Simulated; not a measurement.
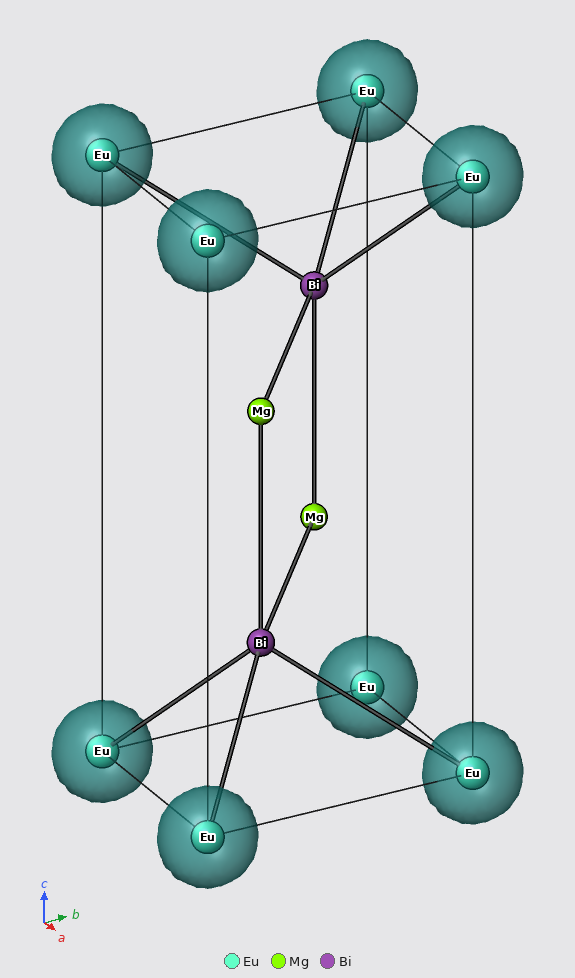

Figure. EuMg2Bi2. Isosurfaces of the spin density at +1.5 (teal) and −1.5 e/Å³ (pink), seen slightly off an axis. Sticks mark near contacts.

Space group P-3m1; no Hubbard U on the f states and no spin–orbit coupling; spin-polarised.

Theory: DFT PBEsol, scalar-relativistic, plane waves, PAW.

Where is the spin, and how is it ordered?

Answer. The largest spin moments sit on Eu: +6.9 μB in one cell of 5 atoms: parallel main moments, as the calculation's own cell holds one site of this kind. The cell of the calculation (5 atoms) carries 7.0 μB of net spin moment. Only one sign reaches the isovalue.

Run time: the PBEsol cell relaxation behind this (5 atoms in its input) took 30 s on 8 threads of Arm Neoverse V2, with a peak memory of 0.94 GiB. The host was shared with other jobs. The program was a development build.
